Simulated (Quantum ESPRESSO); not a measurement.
**Run report: Ni, single-point calculation (part 2 of 2)**

Continued. System: Ni (1 atom in the cell). Method: Kohn-Sham DFT of a periodic cell, PBEsol, GBRV 1.5 PBEsol, spin-polarised (Quantum ESPRESSO 7.5); cutoff 612.26 eV, 13×13×13 k-mesh, fermi-dirac of 0.05 eV, collinear spins. The structure derives from a Materials Project entry.

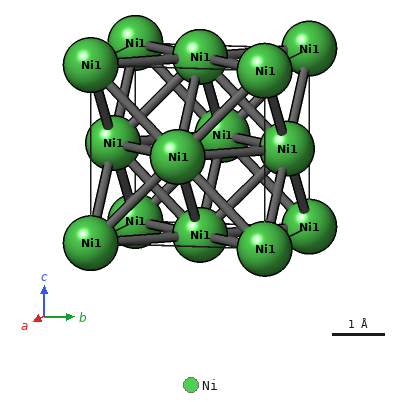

*The input geometry (ball-and-stick view of the cell 4 times as large as that of the calculation, set on its symmetry axes, seen slightly off an axis; atoms are numbered from 1 in the order of the input).*

## The program's output, continued
```
     iteration #  6     ecut=    45.00 Ry     beta= 0.30
     Davidson diagonalization with overlap
     ethr =  5.96E-06,  avg # of iterations =  1.6

     total energy              =    -343.08849444 Ry
     estimated scf accuracy    <       0.00044766 Ry

     total magnetization       =     0.64 Bohr mag/cell
     absolute magnetization    =     0.72 Bohr mag/cell

     iteration #  7     ecut=    45.00 Ry     beta= 0.30
     Davidson diagonalization with overlap
     ethr =  2.49E-06,  avg # of iterations =  1.1

     total energy              =    -343.08855238 Ry
     estimated scf accuracy    <       0.00000310 Ry

     total magnetization       =     0.64 Bohr mag/cell
     absolute magnetization    =     0.72 Bohr mag/cell

     iteration #  8     ecut=    45.00 Ry     beta= 0.30
     Davidson diagonalization with overlap
     ethr =  1.72E-08,  avg # of iterations =  1.9

     total energy              =    -343.08855307 Ry
     estimated scf accuracy    <       0.00000031 Ry

     total magnetization       =     0.64 Bohr mag/cell
     absolute magnetization    =     0.72 Bohr mag/cell

     iteration #  9     ecut=    45.00 Ry     beta= 0.30
     Davidson diagonalization with overlap
     ethr =  1.74E-09,  avg # of iterations =  1.1

     total energy              =    -343.08855317 Ry
     estimated scf accuracy    <       0.00000011 Ry

     total magnetization       =     0.64 Bohr mag/cell
     absolute magnetization    =     0.72 Bohr mag/cell

     iteration # 10     ecut=    45.00 Ry     beta= 0.30
     Davidson diagonalization with overlap
     ethr =  6.03E-10,  avg # of iterations =  1.0

     total energy              =    -343.08855320 Ry
     estimated scf accuracy    <       0.00000002 Ry

     total magnetization       =     0.64 Bohr mag/cell
     absolute magnetization    =     0.72 Bohr mag/cell

     iteration # 11     ecut=    45.00 Ry     beta= 0.30
     Davidson diagonalization with overlap
     ethr =  9.54E-11,  avg # of iterations =  1.4

     total energy              =    -343.08855321 Ry
     estimated scf accuracy    <          2.5E-10 Ry

     total magnetization       =     0.64 Bohr mag/cell
     absolute magnetization    =     0.72 Bohr mag/cell

     iteration # 12     ecut=    45.00 Ry     beta= 0.30
     Davidson diagonalization with overlap
     ethr =  1.37E-12,  avg # of iterations =  1.5

     Magnetic moment per site  (integrated on atomic sphere of radius R)
     atom   1 (R=0.413)  charge= 16.6685  magn=  0.6722

     End of self-consistent calculation

     Number of k-points >= 100: set verbosity='high' to print the bands.

     the Fermi energy is    18.5471 ev

!    total energy              =    -343.08855322 Ry
     estimated scf accuracy    <          1.5E-11 Ry
     smearing contrib. (-TS)   =      -0.00095205 Ry
     internal energy E=F+TS    =    -343.08760116 Ry

     The total energy is F=E-TS. E is the sum of the following terms:
     one-electron contribution =    -187.20644477 Ry
     hartree contribution      =     105.52939782 Ry
     xc contribution           =     -35.20702310 Ry
     ewald contribution        =    -226.20353111 Ry

     total magnetization       =     0.64 Bohr mag/cell
     absolute magnetization    =     0.72 Bohr mag/cell

     convergence has been achieved in  12 iterations

     Forces acting on atoms (cartesian axes, Ry/au):

     atom    1 type  1   force =     0.00000000    0.00000000    0.00000000

     Total force =     0.000000     Total SCF correction =     0.000000

     Computing stress (Cartesian axis) and pressure

          total   stress  (Ry/bohr**3)                   (kbar)     P=      -26.40
  -0.00017948   0.00000000   0.00000000          -26.40        0.00        0.00
   0.00000000  -0.00017948  -0.00000000            0.00      -26.40       -0.00
   0.00000000  -0.00000000  -0.00017948            0.00       -0.00      -26.40

=------------------------------------------------------------------------------=
   JOB DONE.
=------------------------------------------------------------------------------=
```

## File pp_density.out
```
This program is part of the open-source Quantum ESPRESSO suite
     for quantum simulation of materials; please cite
         "P. Giannozzi et al., J. Phys.:Condens. Matter 21 395502 (2009);
         "P. Giannozzi et al., J. Phys.:Condens. Matter 29 465901 (2017);
         "P. Giannozzi et al., J. Chem. Phys. 152 154105 (2020);
          URL
     in publications or presentations arising from this work. More details at

     ./tmp/pwscf.save/

     IMPORTANT: XC functional enforced from input :
     Exchange-correlation= PBESOL
                           (   1   4  10   8   0   0   0)
     Any further DFT definition will be discarded
     Please, verify this is what you really want

     G-vector sticks info
     --------------------
     sticks:   dense  smooth     PW     G-vecs:    dense   smooth      PW
     Sum         535     265     91                 8099     2891     609

     Using Slab Decomposition

     Check: negative core charge=   -0.000008

     Calling punch_plot, plot_num =   0
     Writing data to file  density.dat
     Reading data from file  density.dat

     Writing data to be plotted to file density.cube
     Plot Type: 3D                     Output format: Gaussian cube

=------------------------------------------------------------------------------=
   JOB DONE.
=------------------------------------------------------------------------------=
```

## File pp_spin.out
```
This program is part of the open-source Quantum ESPRESSO suite
     for quantum simulation of materials; please cite
         "P. Giannozzi et al., J. Phys.:Condens. Matter 21 395502 (2009);
         "P. Giannozzi et al., J. Phys.:Condens. Matter 29 465901 (2017);
         "P. Giannozzi et al., J. Chem. Phys. 152 154105 (2020);
          URL
     in publications or presentations arising from this work. More details at

     ./tmp/pwscf.save/

     IMPORTANT: XC functional enforced from input :
     Exchange-correlation= PBESOL
                           (   1   4  10   8   0   0   0)
     Any further DFT definition will be discarded
     Please, verify this is what you really want

     G-vector sticks info
     --------------------
     sticks:   dense  smooth     PW     G-vecs:    dense   smooth      PW
     Sum         535     265     91                 8099     2891     609

     Using Slab Decomposition

     Check: negative core charge=   -0.000008

     Calling punch_plot, plot_num =   6
     Writing data to file  spin.dat
     Reading data from file  spin.dat

     Writing data to be plotted to file spin.cube
     Plot Type: 3D                     Output format: Gaussian cube

=------------------------------------------------------------------------------=
   JOB DONE.
=------------------------------------------------------------------------------=
```

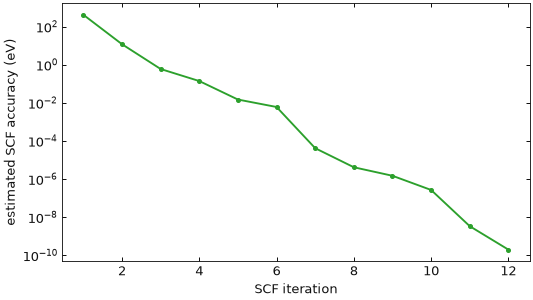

*Convergence of the self-consistent field: estimated SCF accuracy against the iteration.*

The field takes 12 iterations in all.

The run was set up as follows.

## Input
```
&CONTROL
  calculation = 'scf'
  prefix = 'pwscf'
  outdir = './tmp'
  pseudo_dir = './pseudo'
  tprnfor = .true.
  tstress = .true.
  disk_io = 'low'
/
&SYSTEM
  ibrav = 0
  nat = 1
  ntyp = 1
  ecutwfc = 45
  ecutrho = 360
  nbnd = 18
  occupations = 'smearing'
  smearing = 'fd'
  degauss = 0.00367493
  nspin = 2
  starting_magnetization(1) = 0.0556
/
&ELECTRONS
  conv_thr = 2d-10
  electron_maxstep = 120
  mixing_beta = 0.3
/
ATOMIC_SPECIES
Ni    58.6934 ni_pbesol_v1.4.uspp.F.UPF
CELL_PARAMETERS angstrom
   0.0000000000    1.7375729330    1.7375729330
   1.7375729330    0.0000000000    1.7375729330
   1.7375729330    1.7375729330    0.0000000000
ATOMIC_POSITIONS crystal
Ni     0.0000000000    0.0000000000    0.0000000000
K_POINTS automatic
13 13 13 0 0 0
```

## File pp_density.in
```
&INPUTPP
  prefix = 'pwscf'
  outdir = './tmp'
  filplot = 'density.dat'
  plot_num = 0
/
&PLOT
  nfile = 1
  filepp(1) = 'density.dat'
  iflag = 3
  output_format = 6
  fileout = 'density.cube'
/
```

## File pp_potential.in
```
&INPUTPP
  prefix = 'pwscf'
  outdir = './tmp'
  filplot = 'potential.dat'
  plot_num = 11
/
&PLOT
  nfile = 1
  filepp(1) = 'potential.dat'
  iflag = 3
  output_format = 6
  fileout = 'potential.cube'
/
```

## File pp_spin.in
```
&INPUTPP
  prefix = 'pwscf'
  outdir = './tmp'
  filplot = 'spin.dat'
  plot_num = 6
/
&PLOT
  nfile = 1
  filepp(1) = 'spin.dat'
  iflag = 3
  output_format = 6
  fileout = 'spin.cube'
/
```

Run as:
```bash
OMP_NUM_THREADS=1 mpirun -n 2 pw.x -nk 2 -in pw.in > pw.out
OMP_NUM_THREADS=1 mpirun -n 1 pp.x -in pp_density.in > pp_density.out
OMP_NUM_THREADS=1 mpirun -n 1 pp.x -in pp_potential.in > pp_potential.out
OMP_NUM_THREADS=1 mpirun -n 1 pp.x -in pp_spin.in > pp_spin.out
```

## Results in brief

```json
{"quantity": "outcome", "value": "converged"}
{"quantity": "space group (tolerance 0.01 Å)", "value": "Fm-3m (225)"}
{"quantity": "electrons treated", "value": "18"}
{"quantity": "free energy", "value": "−4667.9576 eV"}
{"quantity": "Fermi energy", "value": "18.547 eV"}
{"quantity": "gap on the k-point mesh", "value": "none (metallic)"}
{"quantity": "net moment of the cell", "value": "0.64 μB"}
{"quantity": "integrated absolute moment", "value": "0.72 μB"}
{"quantity": "pressure", "value": "−2.64 GPa"}
{"quantity": "largest force (length of the vector)", "value": "under 0.001 eV/Å"}
{"quantity": "hardware", "value": "2 threads of Intel Xeon (Sapphire Rapids), 176 GiB of memory available, shared host"}
{"quantity": "wall time", "value": "14 s (CPU time 23 s)"}
{"quantity": "peak memory", "value": "0.14 GiB"}
```
